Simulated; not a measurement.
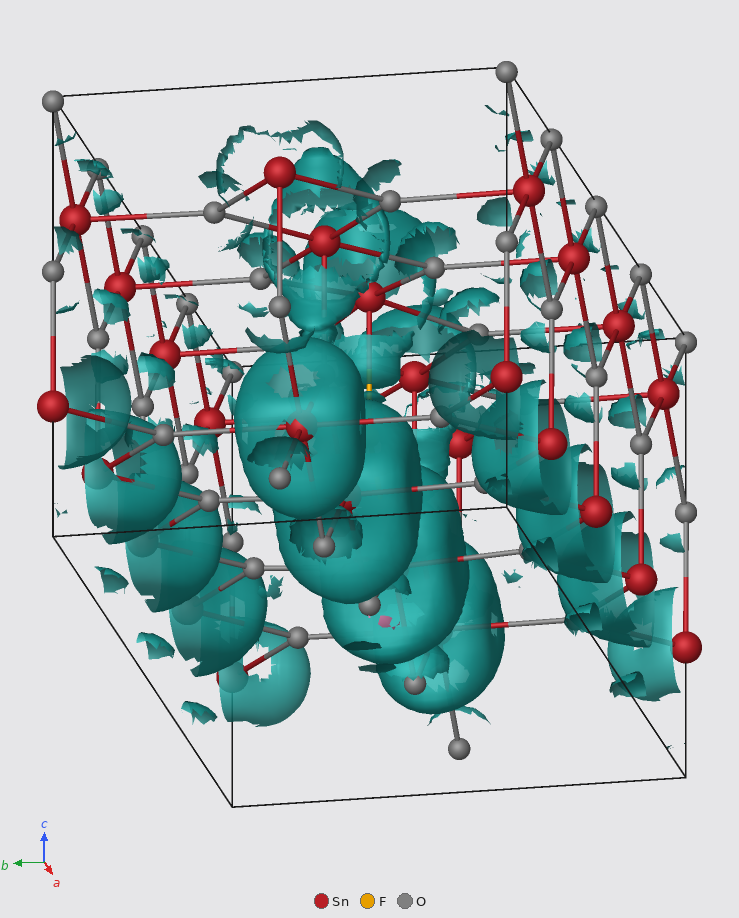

F on an oxygen site in SnO2 (48-site supercell, charge +1 at the neutral defect's positions). Change of density from the neutral defect, for each electron removed, positive where density is lost: teal surfaces at +0.004 and pink ones at −0.004 1/Å³, in the supercell (defect at the centre) seen at an oblique angle (the regions close to the nuclei are left out). Cores are masked to 0.9 Å (Sn), 0.6 Å (F) and 0.6 Å (O).

Host space group Imma; k mesh 1×2×2, Gaussian smearing of 0.05 eV; spin-polarised; the charge is compensated by a uniform background, with no correction for the cell's size. The host cell comes from a database of computed structures, not from a measurement. Periodic copies of the defect are only 6.8 Å apart, so its states may overlap. The defect started at one place with small seeded moments; other sites and spin states weren't tried.

Computed with DFT PBE, scalar-relativistic, plane waves, PAW.

Core electrons are frozen (PAW), so the fields are smoothed inside the atomic spheres.

> Where does the charge come from or go?

The map is the change of the whole density, so it holds the host's screening as well as the carrier: about 10 % of it stands above the even share that like atoms far from the site hold, and about 15 % lies on the four atoms within 2.3 Å of the site, out of 48.
- Shares are sums over atomic cells sized by the Bader volumes.
- Neither charge state keeps a moment in this calculation; in the one with an odd electron count both spins share partly filled bands, which isn't shown to be the ground state.
- The neutral cell has no gap at its Fermi level: its highest electrons sit in a partly filled band, so moments needn't be whole; PBE's narrow gaps, its spreading of carriers and the small cell can add to this.

Run times: 3.9 min (charged defect), 12 s (perfect supercell) and 3.5 min (neutral defect), on 4 threads of Intel(R) Xeon(R) Platinum 8259CL CPU @ 2.50GHz (Skylake/Cascade Lake) (shared host).
